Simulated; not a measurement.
**Run report: WSe, geometry relaxation (part 1 of 2)**

System: WSe (slab, 4 atoms in the cell).
Method: DFT PBEsol, scalar-relativistic, plane waves, PAW, no spin polarisation.

The structure derives from a Materials Project entry. It belongs to a series of runs on one base structure; here: (0 0 1) slab, atoms relaxed. Figures and captions count atoms from 1; the log counts them from 0 in places.

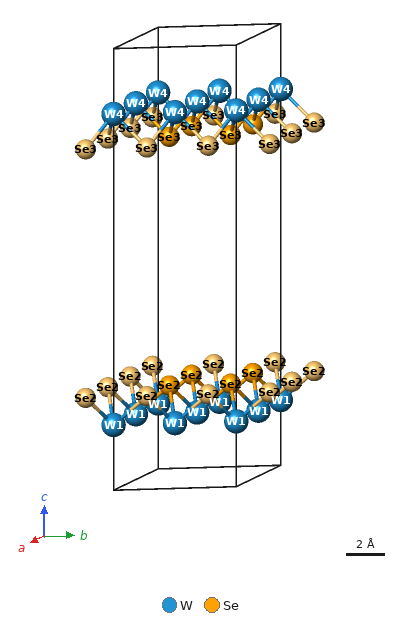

Fig. 1: The input geometry (ball-and-stick view of the 2 × 2 repeat of the cell, with the vacuum cut short, seen slightly off an axis; neighbours outside the cell are drawn fainter; atoms are numbered from 1 in the order of the input). Near neighbours in the crystal (not all of them lie inside the picture): W has 3 Se at 2.52 Å; Se has 3 W at 2.52 Å.

Key numbers:

- outcome: converged
- electrons treated: 60
- free energy: −31357.8699 eV
- vacuum level above the Fermi level, top face: 4.69 eV
- vacuum level above the Fermi level, bottom face: 4.69 eV
- Fermi energy: 0.422 eV
- gap on the k-point mesh: 0.34 eV
- final volume: 293.24 Å³
- vacuum level above the Fermi level (upper face): 4.69 eV
- largest force (length of the vector) at the end: under 0.001 eV/Å
- hardware: 1 thread of Intel Xeon @ 2.50GHz (Skylake/Cascade Lake), 32 GiB of memory available, shared host
- wall time: 46 s
- peak memory: 0.57 GiB

Remarks:

Warnings of the run: the exchange-correlation potential is rough where the density is thin. Spin–orbit coupling is left out, which matters for W.

Input:
```yaml
crystal:
  lattice:
    - [3.2702526784, 0.0, 0.0]
    - [-1.6351263392, 2.8321218963, 0.0]
    - [0.0, 0.0, 31.6612169706]
  atoms:
    - { symbol: W, position: [0.0, 0.0, 0.2368828718] }
    - { symbol: Se, position: [0.3333333333, 0.6666666667, 0.2897164081] }
    - { symbol: Se, position: [0.3333333333, 0.6666666667, 0.7102835919] }
    - { symbol: W, position: [0.0, 0.0, 0.7631171282] }
basis:
  ecutwfc: 420
kpoints:
  mp_grid: { grid: [9, 9, 1] }
hamiltonian:
  xc: pbesol
scf:
  occupations: { method: gaussian, width: 0.05 }
output:
  forces: true
  eigenvalues: true
  write_density: true
  write_potential: true
  elf: true
  volumetric_format: npy
relax:
  adjacent_minimum: "off"
  f_tol: 0.02
  max_steps: 60
efield:
  axis: 3
  dipole_correction: true
  ramp_width: 0.04
```

Launched with:
```bash
dft run input.yaml --threads 1 --pin off --max-ram 2560MiB --backend cpu --events-out ev --progress --plain --runs-dir out
```

Output:
```
Engine: dft, x86_64-unknown-linux-gnu
Pseudopotentials: kind: paw
Pseudopotential: W, paw, valence charge 14, recommended cutoff 420 eV (normal), W.paw
Pseudopotential: Se, paw, valence charge 16, recommended cutoff 420 eV (normal), Se.paw
Functional definition: PBEsol
  exchange = pbesol_x
  correlation = pbesol_c
Crystal: 4 atoms, lattice volume = 293.238 Å³
Basis set: ecut = 420 eV, 5841 PW (Γ), exchange–correlation on 48×48×432 points (8 copies of the dense FFT grid, shifted against one another)
Bands: 36, of which v1, the nominal top of the filled ones, is band 30 counted from 1 (29 counted from 0)
Symmetry: 6 space group operations
k-points: 12 of 81 (time reversal used)
Non-local potential: W, projectors of the file, l = 0: 3, l = 1: 2, l = 2: 2, l = 3: 1
Non-local potential: Se, projectors of the file, l = 0: 2, l = 1: 2, l = 2: 3, l = 3: 1
PAW form: soft (Blöchl's): semilocal exchange-correlation on the pseudo side does not see the compensation charge
PAW frozen core: W, regenerated for the run's functional, and the local potential with it (the file was generated under x = pbe(κ = 0.804, μ = 0.2195149727645171), c = pbe(β = 0.06672455060314922))
PAW frozen core: Se, regenerated for the run's functional, and the local potential with it (the file was generated under x = pbe(κ = 0.804, μ = 0.2195149727645171), c = pbe(β = 0.06672455060314922))
PAW one-centre angular grid: W, 590 points (default); XC on 64 Gauss nodes
PAW one-centre angular grid: Se, 590 points (default); XC on 64 Gauss nodes
Initial density: superposition of atomic densities (neutral atoms: chi_scale 0, normalization atom), corrected by the library's trained network
Initial wavefunctions: pseudopotential atomic-orbital guess
Functional: x = pbesol(κ = 0.804, μ = 0.12345679012345678), c = pbesol(β = 0.046)
SCF iter   1: F=—  HF=-31357.846658 eV  |F-HF|=—  |Δ(HF+E_count)|=         —  Δρ=4.65e-3  dr2=9.23e-2  ethr=1.77e-3  p=0.000 e·Å  D=3.09e-14 V/Å  ΔV_dip=-0.00 eV  dr2_dipole=2.06e-9  V_vac-E_F(+/−)=5.30/5.30 eV  ⟨swp⟩=8.2  Hψ=1742  notcnv=0
efield: sawtooth ramp at fractional position 0.9800 (placed from the atoms, in the widest stretch of the axis that holds none; the zero of the levels goes with the place), width 0.0400; the density the first Hamiltonian is built on has a dipole p = 0.000 e·Å; the dipole correction subtracts the counter field D = 3.09e-14 V/Å, which shifts the + side's vacuum level by -0.00 eV against the − side's; the planar-averaged density in the ramp window peaks in size at 1.1e-4 e/Å³
preconditioner: auto → Resta (q_TF=auto, 2.094 Å⁻¹)  ε∞=3.7  [insulator: Δε(μ)=0.336 eV  Ē_g=6.457 eV  σ=0.050 eV  W_gap=1.00  n_scr=20 (ndim 8)  ℏωp=10.6 eV  f_vac=0.644  D(μ)=0.00/eV (n_scr^D=0)  ε∞_Penn≈3.7  vacuum switching on, ρ_ref=3.0e-3 e/Å³]
SCF iter   2: F=—  HF=-31357.838708 eV  |F-HF|=—  |Δ(HF+E_count)|=   7.95e-3  Δρ=2.68e-3  dr2=4.51e-2  ethr=1.54e-4  p=-0.000 e·Å  D=-4.78e-5 V/Å  ΔV_dip=0.00 eV  dr2_dipole=9.59e-9  V_vac-E_F(+/−)=5.07/5.07 eV  ⟨swp⟩=2.2  Hψ=678  notcnv=0  defer=22
SCF iter   3: F=—  HF=-31357.836835 eV  |F-HF|=—  |Δ(HF+E_count)|=   1.87e-3  Δρ=1.66e-3  dr2=2.14e-2  ethr=7.52e-5  p=-0.000 e·Å  D=-3.62e-5 V/Å  ΔV_dip=0.00 eV  dr2_dipole=1.84e-9  V_vac-E_F(+/−)=4.98/4.98 eV  ⟨swp⟩=2.0  Hψ=578  notcnv=0  defer=22
SCF iter   4: F=—  HF=-31357.835778 eV  |F-HF|=—  |Δ(HF+E_count)|=   1.06e-3  Δρ=3.68e-4  dr2=1.44e-3  ethr=3.57e-5  p=0.000 e·Å  D=1.42e-6 V/Å  ΔV_dip=-0.00 eV  dr2_dipole=6.51e-8  V_vac-E_F(+/−)=4.81/4.81 eV  ⟨swp⟩=2.0  Hψ=556  notcnv=0  defer=22
SCF iter   5: F=—  HF=-31357.836897 eV  |F-HF|=—  |Δ(HF+E_count)|=   1.12e-3  Δρ=2.16e-4  dr2=4.08e-4  ethr=2.40e-6  p=0.000 e·Å  D=6.44e-5 V/Å  ΔV_dip=-0.00 eV  dr2_dipole=8.00e-7  V_vac-E_F(+/−)=4.74/4.74 eV  ⟨swp⟩=2.4  Hψ=564  notcnv=0  defer=22
SCF iter   6: F=—  HF=-31357.837216 eV  |F-HF|=—  |Δ(HF+E_count)|=   3.19e-4  Δρ=7.48e-5  dr2=6.43e-5  ethr=6.81e-7  p=-0.000 e·Å  D=-1.83e-4 V/Å  ΔV_dip=0.01 eV  dr2_dipole=5.06e-6  V_vac-E_F(+/−)=4.72/4.72 eV  ⟨swp⟩=2.0  Hψ=528  notcnv=0  defer=22
SCF iter   7: F=—  HF=-31357.837260 eV  |F-HF|=—  |Δ(HF+E_count)|=   4.45e-5  Δρ=7.15e-5  dr2=6.92e-5  ethr=1.07e-7  p=0.000 e·Å  D=2.83e-4 V/Å  ΔV_dip=-0.01 eV  dr2_dipole=1.28e-5  V_vac-E_F(+/−)=4.70/4.71 eV  ⟨swp⟩=2.1  Hψ=555  notcnv=0  defer=22
iter 8 did not close the SCF: its close was put off until two iterations running show no level that it waits for move by more than its bar (scf_convergence_deferred on its scf_iter line)
SCF iter   8: F=-31357.837257 eV  HF=-31357.837257 eV  |F-HF|=3.06e-7  |Δ(HF+E_count)|=   3.21e-6  Δρ=1.86e-5  dr2=2.64e-6  ethr=1.67e-8  p=0.000 e·Å  D=2.00e-6 V/Å  ΔV_dip=-0.00 eV  dr2_dipole=1.14e-9  V_vac-E_F(+/−)=4.70/4.70 eV  ⟨swp⟩=17.0  Hψ=3904  notcnv=0
SCF iter   9: F=-31357.837259 eV  HF=-31357.837258 eV  |F-HF|=2.36e-7  |Δ(HF+E_count)|=   1.19e-6  Δρ=6.09e-6  dr2=1.13e-7  ethr=4.40e-9  p=0.000 e·Å  D=2.19e-6 V/Å  ΔV_dip=-0.00 eV  dr2_dipole=8.61e-10  V_vac-E_F(+/−)=4.70/4.70 eV  ⟨swp⟩=10.5  Hψ=3325  notcnv=0
SCF 1 converged in 9 iterations: F = -31357.837259 eV  dr2 = 1.13e-7
  greatest PAW one-centre occupation: 1.000 electrons in one spin orbital (limit 2), on the Se atom at site 1 (counted from 0), in its partial waves of l = 2
relax step   1: F+E_penalty+E_count = -31357.83725853 eV  Δ(F+E_penalty+E_count) = +0.000e0 eV  max|allowed force component| = 7.283e-1 eV/Å  Δτ_max = 0.0000 Å  (9 SCF iters, dr2 threshold 1.00e-5 eV, accepted)
Initial density: handed on by an earlier stage of this run
Initial wavefunctions: those handed on with the density
iter 1 solved again at ethr=1.03e-4 eV; its pass at ethr=3.10e-3 eV (dr2=6.15e-2 eV) is discarded
SCF iter   1: F=—  HF=-31357.839662 eV  |F-HF|=—  |Δ(HF+E_count)|=         —  Δρ=2.90e-3  dr2=6.11e-2  ethr=1.03e-4  p=0.000 e·Å  D=2.19e-6 V/Å  ΔV_dip=-0.00 eV  dr2_dipole=5.56e-10  V_vac-E_F(+/−)=4.77/4.77 eV  ⟨swp⟩=1.8  Hψ=1465  notcnv=0  defer=22
efield: sawtooth ramp at fractional position 0.9800 (handed on by an earlier solve), width 0.0400; the density the first Hamiltonian is built on has a dipole p = 0.000 e·Å; the dipole correction subtracts the counter field D = 2.19e-6 V/Å, which shifts the + side's vacuum level by -0.00 eV against the − side's; the planar-averaged density in the ramp window peaks in size at 5.8e-6 e/Å³
preconditioner: auto → Resta (q_TF=auto, 2.094 Å⁻¹)  ε∞=3.6  [insulator: Δε(μ)=0.306 eV  Ē_g=6.625 eV  σ=0.050 eV  W_gap=1.00  n_scr=20 (ndim 8)  ℏωp=10.6 eV  f_vac=0.652  D(μ)=0.00/eV (n_scr^D=0)  ε∞_Penn≈3.6  vacuum switching on, ρ_ref=3.2e-3 e/Å³]
SCF iter   2: F=—  HF=-31357.829217 eV  |F-HF|=—  |Δ(HF+E_count)|=   1.04e-2  Δρ=1.25e-3  dr2=5.87e-3  ethr=1.02e-4  p=-0.000 e·Å  D=-5.49e-6 V/Å  ΔV_dip=0.00 eV  dr2_dipole=1.55e-8  V_vac-E_F(+/−)=4.64/4.64 eV  ⟨swp⟩=2.0  Hψ=558  notcnv=0  defer=22
SCF iter   3: F=—  HF=-31357.829037 eV  |F-HF|=—  |Δ(HF+E_count)|=   1.80e-4  Δρ=6.77e-4  dr2=3.26e-3  ethr=9.79e-6  p=-0.000 e·Å  D=-2.49e-5 V/Å  ΔV_dip=0.00 eV  dr2_dipole=3.43e-8  V_vac-E_F(+/−)=4.66/4.66 eV  ⟨swp⟩=2.1  Hψ=545  notcnv=0  defer=22
SCF iter   4: F=—  HF=-31357.828958 eV  |F-HF|=—  |Δ(HF+E_count)|=   7.95e-5  Δρ=3.77e-4  dr2=9.17e-4  ethr=5.44e-6  p=0.000 e·Å  D=2.26e-6 V/Å  ΔV_dip=-0.00 eV  dr2_dipole=1.63e-9  V_vac-E_F(+/−)=4.67/4.67 eV  ⟨swp⟩=2.1  Hψ=539  notcnv=0  defer=22
SCF iter   5: F=—  HF=-31357.828982 eV  |F-HF|=—  |Δ(HF+E_count)|=   2.39e-5  Δρ=1.12e-4  dr2=8.59e-5  ethr=1.53e-6  p=0.000 e·Å  D=7.84e-6 V/Å  ΔV_dip=-0.00 eV  dr2_dipole=7.63e-10  V_vac-E_F(+/−)=4.68/4.68 eV  ⟨swp⟩=1.9  Hψ=484  notcnv=0  defer=22
SCF iter   6: F=-31357.828998 eV  HF=-31357.829000 eV  |F-HF|=2.10e-6  |Δ(HF+E_count)|=   1.82e-5  Δρ=2.50e-5  dr2=5.93e-6  ethr=5.53e-8  p=0.000 e·Å  D=4.28e-7 V/Å  ΔV_dip=-0.00 eV  dr2_dipole=2.69e-9  V_vac-E_F(+/−)=4.68/4.68 eV  ⟨swp⟩=19.9  Hψ=4615  notcnv=0
SCF 2 converged in 6 iterations: F = -31357.828998 eV  dr2 = 5.93e-6
relax step   2: F+E_penalty+E_count = -31357.82899785 eV  Δ(F+E_penalty+E_count) = +8.261e-3 eV  max|allowed force component| = 8.684e-1 eV/Å  Δτ_max = 0.0472 Å  (6 SCF iters, dr2 threshold 3.32e-5 eV, rejected (line search))
SCF iter   1: F=—  HF=-31357.872772 eV  |F-HF|=—  |Δ(HF+E_count)|=         —  Δρ=1.44e-3  dr2=1.57e-2  ethr=2.58e-4  p=0.000 e·Å  D=4.28e-7 V/Å  ΔV_dip=-0.00 eV  dr2_dipole=6.06e-9  V_vac-E_F(+/−)=4.64/4.64 eV  ⟨swp⟩=2.9  Hψ=848  notcnv=0  defer=22
efield: sawtooth ramp at fractional position 0.9800 (handed on by an earlier solve), width 0.0400; the density the first Hamiltonian is built on has a dipole p = 0.000 e·Å; the dipole correction subtracts the counter field D = 4.28e-7 V/Å, which shifts the + side's vacuum level by -0.00 eV against the − side's; the planar-averaged density in the ramp window peaks in size at 2.2e-6 e/Å³
preconditioner: auto → Resta (q_TF=auto, 2.094 Å⁻¹)  ε∞=3.7  [insulator: Δε(μ)=0.360 eV  Ē_g=6.493 eV  σ=0.050 eV  W_gap=1.00  n_scr=20 (ndim 8)  ℏωp=10.6 eV  f_vac=0.647  D(μ)=0.00/eV (n_scr^D=0)  ε∞_Penn≈3.7  vacuum switching on, ρ_ref=3.1e-3 e/Å³]
SCF iter   2: F=—  HF=-31357.869991 eV  |F-HF|=—  |Δ(HF+E_count)|=   2.78e-3  Δρ=6.59e-4  dr2=1.75e-3  ethr=2.62e-5  p=-0.000 e·Å  D=-1.63e-5 V/Å  ΔV_dip=0.00 eV  dr2_dipole=1.90e-8  V_vac-E_F(+/−)=4.71/4.71 eV  ⟨swp⟩=2.2  Hψ=609  notcnv=0  defer=22
SCF iter   3: F=—  HF=-31357.869895 eV  |F-HF|=—  |Δ(HF+E_count)|=   9.59e-5  Δρ=3.56e-4  dr2=1.08e-3  ethr=2.92e-6  p=0.000 e·Å  D=8.28e-6 V/Å  ΔV_dip=-0.00 eV  dr2_dipole=1.34e-8  V_vac-E_F(+/−)=4.70/4.70 eV  ⟨swp⟩=2.1  Hψ=540  notcnv=0  defer=22
SCF iter   4: F=—  HF=-31357.869837 eV  |F-HF|=—  |Δ(HF+E_count)|=   5.87e-5  Δρ=1.88e-4  dr2=1.94e-4  ethr=1.80e-6  p=-0.000 e·Å  D=-2.80e-6 V/Å  ΔV_dip=0.00 eV  dr2_dipole=6.10e-10  V_vac-E_F(+/−)=4.70/4.70 eV  ⟨swp⟩=2.0  Hψ=519  notcnv=0  defer=22
SCF iter   5: F=—  HF=-31357.869840 eV  |F-HF|=—  |Δ(HF+E_count)|=   3.02e-6  Δρ=4.97e-5  dr2=1.08e-5  ethr=3.23e-7  p=-0.000 e·Å  D=-2.98e-6 V/Å  ΔV_dip=0.00 eV  dr2_dipole=1.88e-9  V_vac-E_F(+/−)=4.69/4.69 eV  ⟨swp⟩=2.0  Hψ=522  notcnv=0  defer=22
SCF iter   6: F=—  HF=-31357.869834 eV  |F-HF|=—  |Δ(HF+E_count)|=   5.55e-6  Δρ=1.40e-5  dr2=2.16e-6  ethr=1.79e-8  p=0.000 e·Å  D=1.10e-5 V/Å  ΔV_dip=-0.00 eV  dr2_dipole=2.11e-8  V_vac-E_F(+/−)=4.69/4.69 eV  ⟨swp⟩=2.0  Hψ=537  notcnv=0  defer=22
SCF iter   7: F=—  HF=-31357.869834 eV  |F-HF|=—  |Δ(HF+E_count)|=   3.98e-7  Δρ=8.20e-6  dr2=9.22e-7  ethr=3.60e-9  p=-0.000 e·Å  D=-3.42e-5 V/Å  ΔV_dip=0.00 eV  dr2_dipole=1.72e-7  V_vac-E_F(+/−)=4.69/4.69 eV  ⟨swp⟩=2.0  Hψ=550  notcnv=0  defer=22
SCF iter   8: F=—  HF=-31357.869834 eV  |F-HF|=—  |Δ(HF+E_count)|=   7.69e-8  Δρ=3.22e-6  dr2=1.06e-7  ethr=1.54e-9  p=0.000 e·Å  D=4.70e-6 V/Å  ΔV_dip=-0.00 eV  dr2_dipole=3.80e-9  V_vac-E_F(+/−)=4.69/4.69 eV  ⟨swp⟩=2.0  Hψ=509  notcnv=0  defer=22
SCF iter   9: F=-31357.869834 eV  HF=-31357.869834 eV  |F-HF|=2.69e-9  |Δ(HF+E_count)|=   1.95e-8  Δρ=8.88e-7  dr2=7.95e-9  ethr=1.67e-10  p=-0.000 e·Å  D=-3.25e-7 V/Å  ΔV_dip=0.00 eV  dr2_dipole=8.63e-11  V_vac-E_F(+/−)=4.69/4.69 eV  ⟨swp⟩=16.3  Hψ=3255  notcnv=0
SCF 3 converged in 9 iterations: F = -31357.869834 eV  dr2 = 7.95e-9
  greatest PAW one-centre occupation: 1.000 electrons in one spin orbital (limit 2), on the Se atom at site 2 (counted from 0), in its partial waves of l = 2
relax step   3: F+E_penalty+E_count = -31357.86983436 eV  Δ(F+E_penalty+E_count) = -3.258e-2 eV  max|allowed force component| = 2.811e-2 eV/Å  Δτ_max = 0.0235 Å  (9 SCF iters, accepted)
SCF iter   1: F=—  HF=-31357.869895 eV  |F-HF|=—  |Δ(HF+E_count)|=         —  Δρ=5.10e-5  dr2=2.27e-5  ethr=3.35e-7  p=-0.000 e·Å  D=-3.25e-7 V/Å  ΔV_dip=0.00 eV  dr2_dipole=5.12e-11  V_vac-E_F(+/−)=4.69/4.69 eV  ⟨swp⟩=2.0  Hψ=764  notcnv=0
efield: sawtooth ramp at fractional position 0.9800 (handed on by an earlier solve), width 0.0400; the density the first Hamiltonian is built on has a dipole p = -0.000 e·Å; the dipole correction subtracts the counter field D = -3.25e-7 V/Å, which shifts the + side's vacuum level by +0.00 eV against the − side's; the planar-averaged density in the ramp window peaks in size at 2.2e-6 e/Å³
preconditioner: auto → Resta (q_TF=auto, 2.094 Å⁻¹)  ε∞=3.7  [insulator: Δε(μ)=0.336 eV  Ē_g=6.498 eV  σ=0.050 eV  W_gap=1.00  n_scr=20 (ndim 8)  ℏωp=10.6 eV  f_vac=0.648  D(μ)=0.00/eV (n_scr^D=0)  ε∞_Penn≈3.7  vacuum switching on, ρ_ref=3.1e-3 e/Å³]
SCF iter   2: F=—  HF=-31357.869880 eV  |F-HF|=—  |Δ(HF+E_count)|=   1.49e-5  Δρ=2.57e-5  dr2=3.89e-6  ethr=3.79e-8  p=0.000 e·Å  D=7.57e-7 V/Å  ΔV_dip=-0.00 eV  dr2_dipole=4.44e-11  V_vac-E_F(+/−)=4.69/4.69 eV  ⟨swp⟩=2.0  Hψ=576  notcnv=0
SCF iter   3: F=—  HF=-31357.869880 eV  |F-HF|=—  |Δ(HF+E_count)|=   2.15e-7  Δρ=1.49e-5  dr2=1.62e-6  ethr=6.49e-9  p=0.000 e·Å  D=5.31e-8 V/Å  ΔV_dip=-0.00 eV  dr2_dipole=2.37e-11  V_vac-E_F(+/−)=4.69/4.69 eV  ⟨swp⟩=2.4  Hψ=541  notcnv=0
SCF iter   4: F=—  HF=-31357.869880 eV  |F-HF|=—  |Δ(HF+E_count)|=   8.18e-8  Δρ=7.30e-6  dr2=1.48e-7  ethr=2.70e-9  p=0.000 e·Å  D=6.31e-7 V/Å  ΔV_dip=-0.00 eV  dr2_dipole=2.20e-13  V_vac-E_F(+/−)=4.69/4.69 eV  ⟨swp⟩=2.0  Hψ=511  notcnv=0
SCF iter   5: F=-31357.869880 eV  HF=-31357.869880 eV  |F-HF|=1.06e-8  |Δ(HF+E_count)|=   3.40e-8  Δρ=2.39e-6  dr2=2.21e-8  ethr=1.67e-10  p=0.000 e·Å  D=3.56e-7 V/Å  ΔV_dip=-0.00 eV  dr2_dipole=1.78e-12  V_vac-E_F(+/−)=4.69/4.69 eV  ⟨swp⟩=13.3  Hψ=3161  notcnv=0
SCF 4 converged in 5 iterations: F = -31357.869880 eV  dr2 = 2.21e-8
relax step   4: F+E_penalty+E_count = -31357.86987965 eV  Δ(F+E_penalty+E_count) = -4.529e-5 eV  max|allowed force component| = 1.416e-4 eV/Å  Δτ_max = 0.0010 Å  (5 SCF iters, accepted)
```
